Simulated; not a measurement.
## Run report: Al, single-point calculation

System: Al (slab, 18 atoms in the cell).
Method: DFT PBE, scalar-relativistic, plane waves, PAW, no spin polarisation.

The structure derives from an entry of the Crystallography Open Database. It belongs to a series of runs on one base structure; here: the film alone at its places in the stack. Figures and captions count atoms from 1; the log counts them from 0 in places.

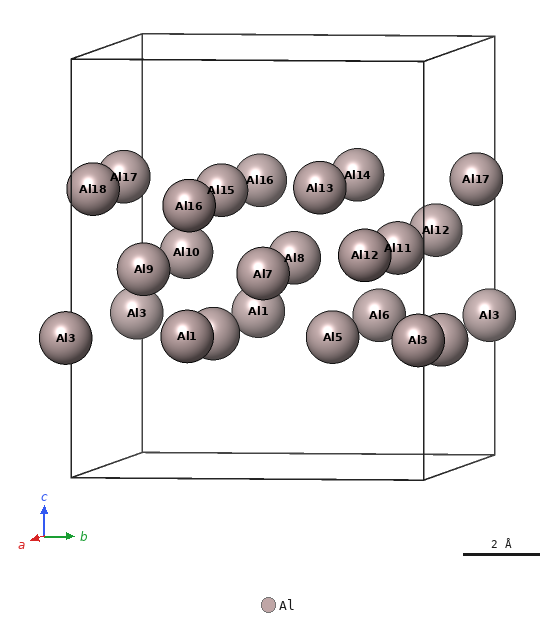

Figure 1. The input geometry (spheres-only view of the cell of the calculation, with the vacuum cut short, seen slightly off an axis; atoms are numbered from 1 in the order of the input).

The input:
```yaml
crystal:
  lattice:
    - [5.9142640745, 0.0, 0.0]
    - [-2.485110471, 9.0559275298, 0.0]
    - [0.0, 0.0, 27.6090460235]
  atoms:
    - { symbol: Al, position: [0.0355903152, 0.3363550366, 0.5877313988] }
    - { symbol: Al, position: [0.5423404854, 0.3110988553, 0.57835837] }
    - { symbol: Al, position: [0.9846511313, -0.0186980585, 0.5841212056] }
    - { symbol: Al, position: [0.5248963672, -0.0452275586, 0.5734277944] }
    - { symbol: Al, position: [0.6112711904, 0.6631135751, 0.5774558392] }
    - { symbol: Al, position: [0.1515694374, 0.7027003642, 0.5874612829] }
    - { symbol: Al, position: [0.841709627, 0.5124494225, 0.6444501655] }
    - { symbol: Al, position: [0.3527594031, 0.5023442373, 0.6476875056] }
    - { symbol: Al, position: [0.7082180318, 0.1463791958, 0.6444483601] }
    - { symbol: Al, position: [0.2287276206, 0.1715548913, 0.6493149696] }
    - { symbol: Al, position: [0.5376708212, 0.8332834569, 0.6625333966] }
    - { symbol: Al, position: [0.0358203314, 0.8400430969, 0.6675804615] }
    - { symbol: Al, position: [0.6835613413, 0.6417009518, 0.7241831633] }
    - { symbol: Al, position: [0.2014972004, 0.6510868927, 0.7248022712] }
    - { symbol: Al, position: [0.5436158005, 0.3343196688, 0.717559431] }
    - { symbol: Al, position: [0.0322950499, 0.3411136347, 0.7146318688] }
    - { symbol: Al, position: [0.3855124176, 0.0253619649, 0.7260525138] }
    - { symbol: Al, position: [0.8768118328, 0.037412975, 0.7260870792] }
basis:
  ecutwfc: 420
kpoints:
  mp_grid: { grid: [6, 4, 1] }
hamiltonian:
  xc: pbe
scf:
  occupations: { method: gaussian, width: 0.1 }
output:
  forces: true
  stress: true
  eigenvalues: true
  write_density: true
  write_potential: true
  elf: true
  volumetric_format: npy
efield:
  axis: 3
  dipole_correction: true
  ramp_width: 0.04
```

Hardware: 4 threads of Intel Xeon @ 2.50GHz (Skylake/Cascade Lake), 64 GiB of memory available, shared host.

Launch command:
```bash
dft run input.yaml --threads 4 --pin off --max-ram 10240MiB --backend cpu --events-out ev --progress --plain --runs-dir out
```

The program's output:
```
Engine: dft, x86_64-unknown-linux-gnu
Pseudopotentials: kind: paw
Pseudopotential: Al, paw, valence charge 3, recommended cutoff 420 eV (normal), Al.paw
Functional definition: PBE
  parameter kappa = 0.804
  parameter beta = 0.06672455060314922
  exchange = pbe_x(kappa = kappa, mu = beta*pi^2/3)
  correlation = pbe_c(beta = beta)
Crystal: 18 atoms, lattice volume = 1478.717 Å³
Basis set: ecut = 420 eV, 28859 PW (Γ), exchange–correlation on 80×128×384 points (8 copies of the dense FFT grid, shifted against one another)
Bands: 45, of which v1, the nominal top of the filled ones, is band 27 counted from 1 (26 counted from 0)
Symmetry: 1 space group operations
Space group: P1 (ITA 1), of the structure as read, at distance tolerance 1.1e-4 Å
k-points: 14 of 24 (time reversal used)
Non-local potential: Al, projectors of the file, l = 0: 2, l = 1: 2, l = 2: 1
PAW form: soft (Blöchl's): semilocal exchange-correlation on the pseudo side does not see the compensation charge
PAW one-centre angular grid: Al, 110 points (default); XC on 64 Gauss nodes
Initial density: superposition of atomic densities (neutral atoms: chi_scale 0, normalization atom), corrected by the library's trained network
Initial wavefunctions: pseudopotential atomic-orbital guess
Functional: x = pbe(κ = 0.804, μ = 0.2195149727645171), c = pbe(β = 0.06672455060314922)
SCF iter   1: F=—  HF=-9667.226690 eV  |F-HF|=—  |Δ(HF+E_count)|=         —  Δρ=1.03e-3  dr2=6.93e-2  ethr=1.77e-3  p=0.006 e·Å  D=7.46e-4 V/Å  ΔV_dip=-0.02 eV  dr2_dipole=1.07e-3  V_vac-E_F(+/−)=4.23/4.25 eV  ⟨swp⟩=10.4  Hψ=4012  notcnv=0  defer=1
efield: sawtooth ramp at fractional position 0.1298 (placed from the atoms, in the widest stretch of the axis that holds none; the zero of the levels goes with the place), width 0.0400; the density the first Hamiltonian is built on has a dipole p = 0.006 e·Å; the dipole correction subtracts the counter field D = 7.46e-4 V/Å, which shifts the + side's vacuum level by -0.02 eV against the − side's; the planar-averaged density in the ramp window peaks in size at 5.0e-7 e/Å³
preconditioner: auto → LDOS  [metal: Δε(μ)=0.040 eV  Ē_g=5.658 eV  σ=0.100 eV  W_gap=0.22  n_scr=104 (ndim 8)  ℏωp=7.1 eV  f_vac=0.660  D(μ)=8.66/eV (n_scr^D=22)  β→1.0]
SCF iter   2: F=—  HF=-9667.219193 eV  |F-HF|=—  |Δ(HF+E_count)|=   7.50e-3  Δρ=3.77e-4  dr2=5.44e-3  ethr=1.28e-4  p=-0.011 e·Å  D=-1.34e-3 V/Å  ΔV_dip=0.04 eV  dr2_dipole=2.18e-6  V_vac-E_F(+/−)=4.38/4.34 eV  ⟨swp⟩=2.6  Hψ=1109  notcnv=0  defer=26
SCF iter   3: F=—  HF=-9667.219552 eV  |F-HF|=—  |Δ(HF+E_count)|=   3.59e-4  Δρ=1.01e-4  dr2=6.90e-4  ethr=1.01e-5  p=-0.011 e·Å  D=-1.39e-3 V/Å  ΔV_dip=0.04 eV  dr2_dipole=3.29e-6  V_vac-E_F(+/−)=4.39/4.35 eV  ⟨swp⟩=2.2  Hψ=849  notcnv=0  defer=26
SCF iter   4: F=—  HF=-9667.219562 eV  |F-HF|=—  |Δ(HF+E_count)|=   9.91e-6  Δρ=3.05e-5  dr2=5.87e-5  ethr=1.28e-6  p=-0.012 e·Å  D=-1.45e-3 V/Å  ΔV_dip=0.04 eV  dr2_dipole=9.84e-7  V_vac-E_F(+/−)=4.40/4.36 eV  ⟨swp⟩=2.2  Hψ=855  notcnv=0  defer=26
SCF iter   5: F=—  HF=-9667.219606 eV  |F-HF|=—  |Δ(HF+E_count)|=   4.38e-5  Δρ=8.38e-6  dr2=3.45e-6  ethr=1.09e-7  p=-0.012 e·Å  D=-1.49e-3 V/Å  ΔV_dip=0.04 eV  dr2_dipole=5.32e-9  V_vac-E_F(+/−)=4.40/4.36 eV  ⟨swp⟩=2.3  Hψ=860  notcnv=0  defer=26
SCF iter   6: F=—  HF=-9667.219608 eV  |F-HF|=—  |Δ(HF+E_count)|=   1.90e-6  Δρ=2.51e-6  dr2=3.44e-7  ethr=6.39e-9  p=-0.012 e·Å  D=-1.49e-3 V/Å  ΔV_dip=0.04 eV  dr2_dipole=1.48e-9  V_vac-E_F(+/−)=4.40/4.36 eV  ⟨swp⟩=2.1  Hψ=866  notcnv=0  defer=26
SCF iter   7: F=-9667.219608 eV  HF=-9667.219608 eV  |F-HF|=5.27e-8  |Δ(HF+E_count)|=   2.68e-7  Δρ=8.53e-7  dr2=3.74e-8  ethr=1.85e-10  p=-0.012 e·Å  D=-1.49e-3 V/Å  ΔV_dip=0.04 eV  dr2_dipole=2.72e-10  V_vac-E_F(+/−)=4.40/4.36 eV  ⟨swp⟩=30.4  Hψ=6235  notcnv=0
SCF 1 converged in 7 iterations: F = -9667.219608 eV  dr2 = 3.74e-8
  greatest PAW one-centre occupation: 0.493 electrons in one spin orbital (limit 2), on the Al atom at site 1 (counted from 0), in its partial waves of l = 0
```

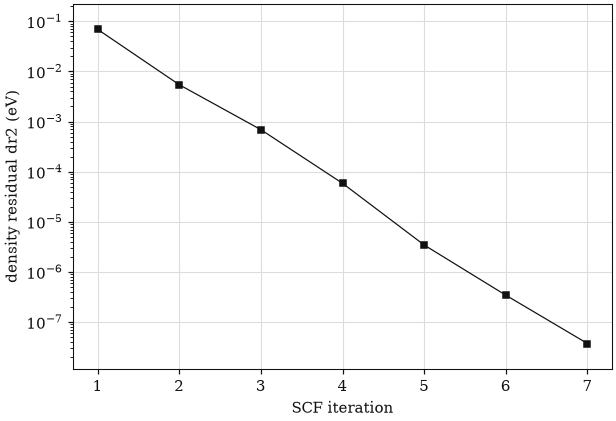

Figure 2. Convergence of the self-consistent field: density residual dr2 against the SCF iteration. The residual falls at every step.

```
WARN: The output density's exchange-correlation potential varies sharply where the density is thin. Do not read a vacuum level from v_tot or v_xc, or from such a field of the output density. On a cell that repeats whose density bears no net charge and no dipole along the vacuum's axis use v_es (v_loc + v_h of the components); under efield.dipole_correction with no amplitude use v_es + v_field, which holds any external_charges[].barrier, or the levels of the report's work_function block, which leave it out; under a non-zero efield.amplitude the vacuum is tilted and has no level; on a cell that repeats and bears such a dipole with no correction it is tilted too, and efield.dipole_correction with no amplitude gives each side of its ramp a level where efield: is served; in a cell that repeats whose density bears a net charge (total_charge, or a fill off its count) it is curved and has none; of a slab under crystal.periodic whose density bears no net charge use v_es, which has a level on each side, short of where the two are joined; of another it falls or rises all the way out and has none; of a slab beside external_charges read slab_vacuum_level instead, which it has where they leave it neutral. The grid or the basis barely resolves most such structure, and the values can differ between equally converged runs; as a rule a tighter scf.convergence.dr2_threshold does not remove it. Where the density itself ripples (under the LDA too) a higher basis.ecutwfc lessens it. The files hold the spikes' plane waves up to the density's cutoff. Files: v_tot_of_output_density and the like, and their columns of v_z.tsv (output.write_potential); v_xc_of_output_density and the like, and their columns of v_comp_z.tsv (output.write_potential_components). Measured: with its Gaussian average of σ = 0.25 Å subtracted twice, the exchange-correlation potential is over 0.1 eV at 1 of the grid points where the equally averaged density (valence and model cores) is under 1e-3 e/Å³, and 0.114 eV at the most among them, at an averaged density of 4.3e-8 e/Å³. See output.write_potential in the manual, Limitations
SCF converged after 7 iterations
Free energy (F): -9667.219608 eV
Harris-Foulkes:  -9667.219608 eV  (|F-HF|=5.27e-8)
Internal energy: -9667.176138 eV  (E = F + TS)
E sigma→0 (E₀):  -9667.197873 eV
Entropy (-TS):   -0.043471 eV (-2.415 meV/atom)
Fermi energy:    -1.849791 eV
Dipole field:    D = -0.001484 V/Å  (p = -0.012123 e·Å, saw-weighted, corrected)
Work function:   Φ+ = 4.4001 eV   Φ− = 4.3592 eV
Levels:          The Fermi level and band energies are counted from a zero that moves with the ramp; work functions are not
--- Per-component energies (eV) ---
  E_band       = -302.717267
  E_kinetic    = 369.334832
  E_local      = -13863.802044  (includes V_loc(G=0)·N_el)
  E_nonlocal   = 191.320345
  E_hartree    = 6777.852642
  E_xc         = -692.475032
  E_vxc        = -490.528658  (∫ρ·V_xc dr)
  E_paw        = -8410.473077  (= ΣΔE_a)
  E_vpaw       = -64.755373  (= ΣTr[D̂ρ^β])
  E_aug_tail   = -0.000036  (compensation charges beyond the density's cutoff)
  E_efield     = 0.000009  (sawtooth field / dipole correction)
  E_vefield    = 0.005210  (∫n·V_field dr)
  E_ewald      = 5961.066223
  E_smearing   = -0.043471  (= −TS)
  E_closure    = -0.000000  (closes the sum)
  Σ components = -9667.219608   (vs F -9667.219608, Δ=0.00e0)
--- Forces (eV/Å), atoms counted from 1 ---
  atom   1  Al     0.03965936    -0.10310433    -0.55377835
  atom   2  Al    -0.14350568     0.18313813    -0.15445305
  atom   3  Al     0.05354398    -0.25198514    -0.26172698
  atom   4  Al    -0.53379870    -0.05691015    -0.32773658
  atom   5  Al     0.37616387     0.28482954    -0.07607856
  atom   6  Al     0.13626480     0.13606839    -0.15473672
  atom   7  Al    -0.01008824    -0.06822817     0.21006343
  atom   8  Al     0.11498234    -0.00093078     0.21507721
  atom   9  Al    -0.11083344     0.11633804     0.41496289
  atom  10  Al     0.08714005    -0.05542638     0.20363995
  atom  11  Al     0.06958569    -0.01095643     0.04884277
  atom  12  Al    -0.10696620    -0.00598526     0.24073107
  atom  13  Al     0.00598188     0.09035361     0.11537808
  atom  14  Al    -0.02816662    -0.10838974     0.03788979
  atom  15  Al     0.07250978    -0.04985474    -0.05685438
  atom  16  Al    -0.09162195     0.02335549    -0.06687397
  atom  17  Al     0.10110394     0.01096882     0.09723597
  atom  18  Al    -0.03194961    -0.13328284     0.06839520
  max |Σ_I F_I| component: 2.22e-5 eV/Å
--- Stress (GPa, compression-positive) ---
       -1.308440       0.168406       0.033678
        0.168406      -1.591803      -0.083619
        0.033678      -0.083619       0.357829
  P = ⅓ Tr σ = -0.8475 GPa (-8.475 kbar)
--- Band table (eV; the first three rows and the last of 14) ---
  k-point 0: bands = ["-11.6946", "-9.9425", "-9.8889", "-9.4282", "-7.7225", "-7.6708", "-7.3920", "-7.1378", "-7.0281", "-6.8411", "-5.9743", "-5.0790", "-4.9977", "-4.8842", "-4.7342", "-4.7056", "-4.5410", "-4.4093", "-4.2244", "-4.1813", "-3.6641", "-3.5047", "-2.9838", "-2.7650", "-2.6559", "-2.4203", "-2.2777", "-1.8901", "-1.7656", "-1.5179", "-1.3339", "-1.2721", "-1.1224", "-1.0269", "-0.8144", "-0.5648", "0.5121", "0.8598", "0.9787", "0.9998", "1.1216", "1.1710", "1.2483", "1.8478", "1.9908"]
  k-point 1: bands = ["-11.5847", "-10.6844", "-9.3231", "-8.9512", "-8.4128", "-7.5434", "-7.3678", "-6.8416", "-6.6875", "-6.3955", "-6.2121", "-5.8760", "-5.3062", "-5.2322", "-5.0556", "-4.9253", "-4.6463", "-4.4163", "-4.1435", "-3.9513", "-3.3899", "-3.0207", "-2.9188", "-2.8151", "-2.6119", "-2.3672", "-2.0737", "-1.9900", "-1.6836", "-1.5530", "-1.2050", "-0.7855", "-0.5575", "-0.4299", "-0.3301", "-0.2280", "0.2648", "0.3563", "0.5890", "0.6762", "0.8176", "1.0171", "1.3517", "1.4478", "1.6659"]
  k-point 2: bands = ["-11.3133", "-11.1760", "-9.0432", "-8.9562", "-7.7797", "-7.6938", "-7.5888", "-7.4717", "-6.1952", "-6.0386", "-5.8451", "-5.7680", "-5.5728", "-5.4563", "-5.3742", "-5.2829", "-5.2490", "-4.9750", "-3.8414", "-3.8199", "-3.3734", "-3.2634", "-2.8181", "-2.6392", "-2.3670", "-2.1436", "-1.6742", "-1.4783", "-1.2786", "-1.0228", "-0.8861", "-0.7732", "-0.6145", "-0.5134", "-0.1086", "-0.0583", "0.0968", "0.1673", "0.3118", "0.7368", "0.7761", "0.8565", "1.1997", "1.3081", "1.4042"]
  k-point 13: bands = ["-10.5936", "-10.4121", "-9.7776", "-9.7242", "-8.3933", "-8.1272", "-7.8483", "-7.6471", "-7.5441", "-7.3155", "-5.6921", "-5.5249", "-5.4936", "-5.4041", "-4.8747", "-4.7293", "-4.1892", "-3.9089", "-3.3309", "-3.2308", "-2.6195", "-2.4955", "-2.2797", "-2.1925", "-1.9614", "-1.9263", "-1.8143", "-1.7998", "-1.2794", "-1.0500", "-0.9035", "-0.5998", "-0.3347", "-0.2865", "-0.2032", "-0.1417", "0.0587", "0.2281", "0.4798", "0.5075", "0.7633", "0.8428", "1.2571", "1.4598", "1.5306"]
```

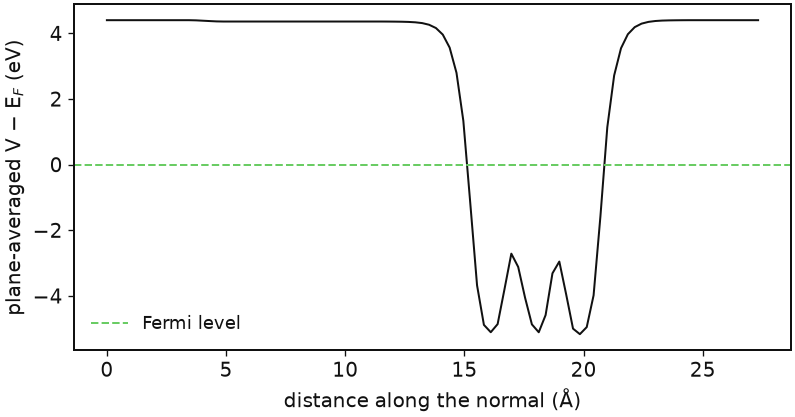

Figure 3. Plane average of the electrostatic potential energy of an electron across the cell, from the Fermi level. The vacuum level lies 4.40 eV above the Fermi level on the upper side and 4.36 eV on the lower.

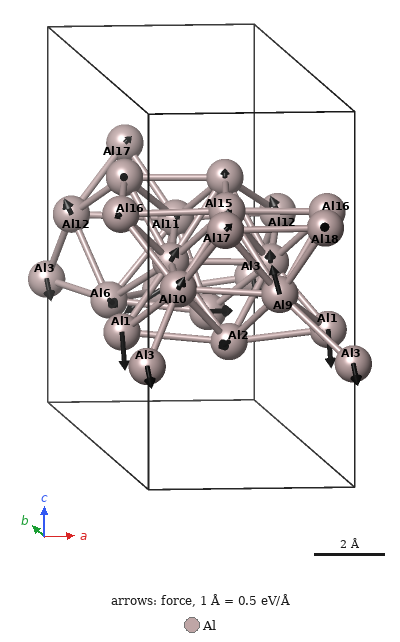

Figure 4. Forces on the atoms as black arrows (ball-and-stick view of the cell of the calculation, with the vacuum cut short, seen slightly off an axis; atoms are numbered from 1 in the order of the input). The largest act on Al4 (0.63 eV/Å); Al1 (0.56 eV/Å); Al5 (0.48 eV/Å); Al9 (0.44 eV/Å), among others. The geometry is not a stationary point of this energy.

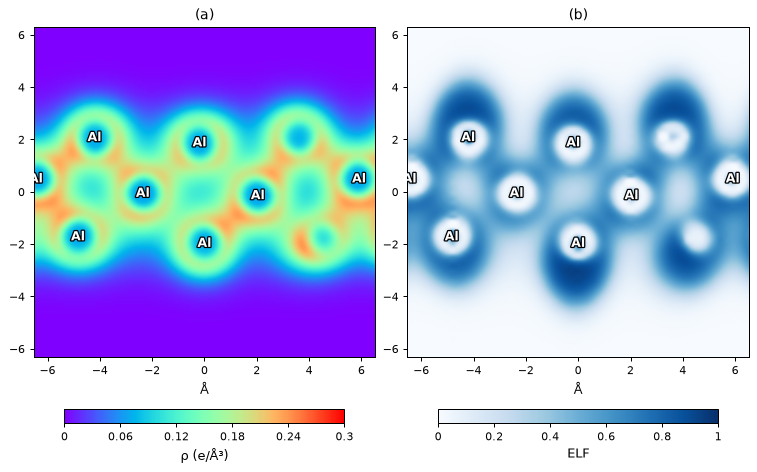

Figure 5. (a) valence charge density (pseudo); (b) electron localisation function on the (110) plane of the calculation cell, a cut from vacuum to vacuum. The section cuts through Al sites. Al–Al (2.74 Å): ρ at the midpoint is about 0.23 e/Å³; the ELF peaks at about 0.70 between the atoms. Al–Al (2.74 Å): the density is about 0.22 e/Å³ at the midpoint; the ELF peaks at about 0.75 between the atoms (localised, shared-pair bonding). Al–Al (2.82 Å): ρ at the midpoint is about 0.21 e/Å³; the ELF peaks at about 0.70 between the atoms. Al–Al (2.90 Å): the density is about 0.19 e/Å³ at the midpoint; the ELF is about 0.60 at the midpoint, as expected for nearly free electrons, as in a simple metal. Al–Al (2.98 Å): the density is about 0.17 e/Å³ at the midpoint; the ELF is about 0.50 at the midpoint, which marks metallic bonding. The density dies away to nearly zero in the vacuum. Core electrons are frozen (PAW), so the fields are smoothed inside the atomic spheres.

Results in brief:

- outcome: converged
- electrons treated: 54
- free energy: −9667.2196 eV
- work function, top face: 4.40 eV
- work function, bottom face: 4.36 eV
- Fermi energy: −1.850 eV
- gap on the k-point mesh: none (metallic)
- work function (upper face): 4.40 eV
- largest force (length of the vector): 0.629 eV/Å
- wall time: 42 s (CPU time 2.6 min)
- peak memory: 2.1 GiB

Notes:

The program warns: the exchange-correlation potential is rough where the density is thin.
